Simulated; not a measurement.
```xyz
8
Lattice="4.1718 0.0000 0.0000 0.0000 4.1718 0.0000 0.0000 0.0000 4.1718" Properties=species:S:1:pos:R:3 pbc="T T T"
Ni    0.0000    0.0000    0.0000
Ni    2.0859    2.0859    0.0000
Ni    2.0859    0.0000    2.0859
Ni    0.0000    2.0859    2.0859
O     2.0859    0.0000    0.0000
O     0.0000    2.0859    0.0000
O     0.0000    0.0000    2.0859
O     2.0859    2.0859    2.0859
```

Space group Fm-3m; computed pressure about 6 GPa in this cell; spin-polarised.

Theory: Kohn-Sham DFT of a periodic cell, PBE, built-in PAW.

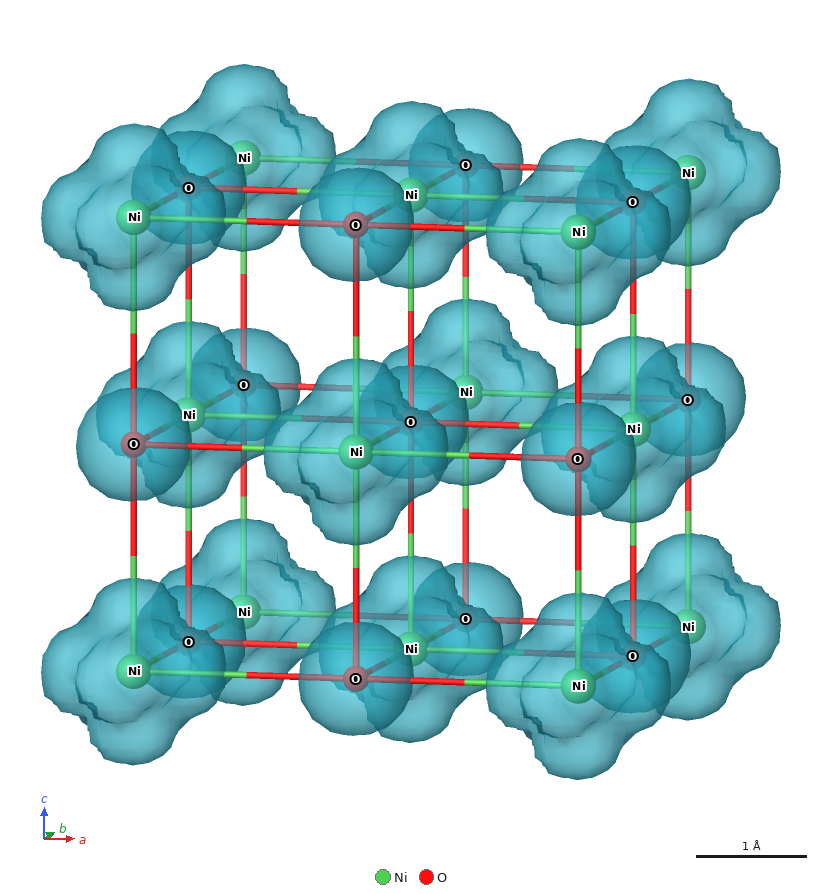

NiO. Isosurfaces of the spin density at +0.15 (yellow) and −0.15 e/Å³ (cyan), seen slightly off an axis. Sticks mark near contacts.

> Describe the spin distribution.

The largest spin moments sit on Ni: −1.4 μB (×4) in one cell of 8 atoms, with smaller moments on other sites: O (up to −0.27 μB): parallel moments (a ferromagnetic arrangement) in this solution. The cell of the calculation (2 atoms) carries 1.7 μB of net spin moment. Only one sign reaches the isovalue.

The PBE single point behind this (2 atoms in its input) took 3.6 s of wall time on 2 threads of Arm Neoverse V1, with a peak memory of 0.3 GiB. The command was `dft run input.yaml --threads 2 --pin off --max-ram 5632MiB --backend cpu --events-out ev --progress --plain --runs-dir out`. The host was shared with other jobs. The program was a development build.
